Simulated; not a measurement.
InSe (R3m, No. 160): coordinates from a relaxation with DFT PBE, scalar-relativistic, plane waves, PAW.

```cif
data_structure
_symmetry_space_group_name_H-M 'R3m:H'
_symmetry_Int_Tables_number 160
_cell_length_a 4.0887
_cell_length_b 4.0887
_cell_length_c 27.6963
_cell_angle_alpha 90.000
_cell_angle_beta 90.000
_cell_angle_gamma 120.000
_cell_volume 400.98
loop_
_atom_site_label
_atom_site_type_symbol
_atom_site_symmetry_multiplicity
_atom_site_Wyckoff_symbol
_atom_site_fract_x
_atom_site_fract_y
_atom_site_fract_z
_atom_site_occupancy
In1 In 3 a 0.66667 0.33333 0.32823 1
In2 In 3 a 0.66667 0.33333 0.22625 1
Se1 Se 3 a 0.33333 0.66667 0.04083 1
Se2 Se 3 a 0.00000 0.00000 0.18032 1
```

### What will a map of the projected electrostatic potential along [001] show? Computed as the sum of neutral-atom potentials (tabulated electron scattering factors, B = 0.5 Å²) projected along the beam and smoothed by 0.25 Å; brighter is more positive. The display is stretched by a gamma of 0.6; percentages refer to the linear signal.

The columns repeat on a hexagonal net with a repeat of 2.36 Å (plane group p6mm). All columns are alike (In + Se). The shortest distance between visible columns is 2.36 Å in projection. Along the beam the structure repeats every 27.70 Å.

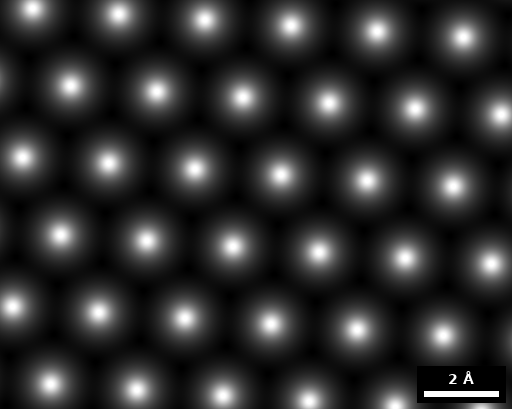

The simulated image.

### What mean inner potential do neutral atoms give for this crystal?

About 13 V (the sum of the forward scattering factors over the cell volume; bonding usually lowers the true value).

Time and hardware: the PBE cell relaxation behind this (4 atoms in its input) took 66 s on 8 threads (processor not recorded). Command: `dft run input.yaml --threads 8 --pin off --max-ram 12288MiB --backend cpu --events-out ev --progress --plain --runs-dir out`. The program was a development build.
